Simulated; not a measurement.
System: CdAu, space group Pm-3m (No. 221).

Structure:
```xyz
2
Lattice="3.3400 0.0000 0.0000 0.0000 3.3400 0.0000 0.0000 0.0000 3.3400" Properties=species:S:1:pos:R:3 pbc="T T T"
Cd    1.6700    1.6700    1.6700
Au    0.0000    0.0000    0.0000
```

How it was computed, with an electronic-structure code: all atoms of one element of a crystal moved along a line, all else fixed, by plane-wave density functional theory with PAW datasets, free energies less that of the undisturbed cell; scalar-relativistic. Level: PBEsol, no spin polarisation.

wave cutoff 420 eV; k mesh 14×14×14; occupations Gaussian; smearing width 0.15 eV; k shift (0, 0, 0) (mesh steps); start as given; moved element Au; direction (0, 0, 1) (Cartesian unit vector).

The points at displacement −0.375, −0.125, 0.25 and 0.5 follow from computed ones by symmetry.

Predict the energy change and force along the direction (sum over moved atoms) against displacement. The displacement takes the values −0.5000, −0.3750, −0.2500, −0.1250, 0.0000, 0.0625, 0.1250, 0.1875, 0.2500, 0.3125, 0.3750, 0.4375, 0.5000 Å.

The energy rises on both sides of the starting structure, which is therefore the lowest of these points. The energy change is 0.4317 eV/cell at displacement −0.5000 Å and 0.4317 eV/cell at 0.5000 Å; the lowest computed point is at displacement 0.0000 Å (0.0000 eV/cell), and no other minimum shows. The force along the direction (sum over moved atoms) falls from 1.71 eV/Å at displacement −0.5000 Å to −1.71 eV/Å at 0.5000 Å, and changes sign near 0.00 Å. The harmonic force constant k (E = k x²/2 near the start) is 3.49 eV/Å².

```tsv
displacement (Å)	energy change (eV/cell)	force along the direction (sum over moved atoms) (eV/Å)
-0.5000	0.4317	1.71
-0.3750	0.2439	1.29
-0.2500	0.1087	0.87
-0.1250	0.0273	0.44
0.0000	0.0000	0.00
0.0625	0.0068	-0.22
0.1250	0.0273	-0.44
0.1875	0.0613	-0.65
0.2500	0.1087	-0.87
0.3125	0.1696	-1.08
0.3750	0.2439	-1.29
0.4375	0.3313	-1.50
0.5000	0.4317	-1.71
```

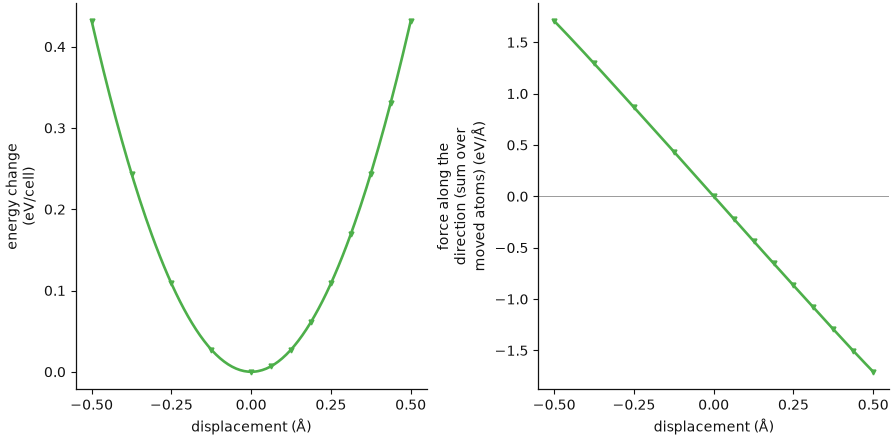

Note: reference crystal is not relaxed.

Cost: 9 of the runs behind this (PBEsol single point; inputs of 2 atoms) took 5 to 21 s of wall time each (median 15 s), on one thread of Arm Neoverse V2. Launch command: `dft run input.yaml --threads 1 --pin off --max-ram 2560MiB --backend cpu --events-out ev --progress --plain --runs-dir out`. The hosts were shared, and the program was a development build.
